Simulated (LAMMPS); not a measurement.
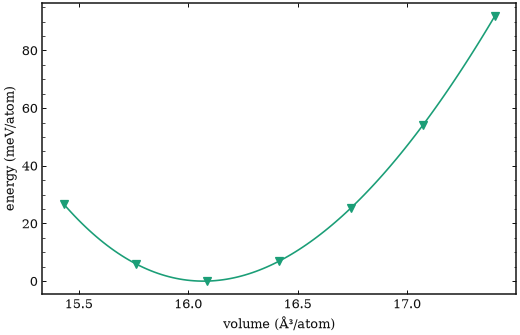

The plot gives the computed energy against volume for W, space group Pm-3n (No. 223).

Cell as given: a = 5.083 Å, b = 5.083 Å, c = 5.083 Å, α = 90.00°, β = 90.00°, γ = 90.00°; 8 atoms.

Method: interatomic potential or force field; energies at scaled volumes of the given cell, shape and fractions fixed unless a setting frees them, counted from the fit's minimum, third-order Birch-Murnaghan fit (LAMMPS 22 Jul 2025 update 4).

| setting | value |
| --- | --- |
| method | 2NN MEAM |
| potentials | WL.meam |

The numbers behind the figure:

```tsv
volume (Å³/atom)	energy (meV/atom)
15.43	26.72
15.76	6.06
16.09	0.02
16.42	6.96
16.74	25.43
17.07	54.12
17.40	91.88
```

The LAMMPS run behind this took 0.09 s of wall time on one thread of Arm Neoverse V1. The command was `lmp -in in.lammps -log none -nocite`. The host was shared with other jobs, which can slow a run.
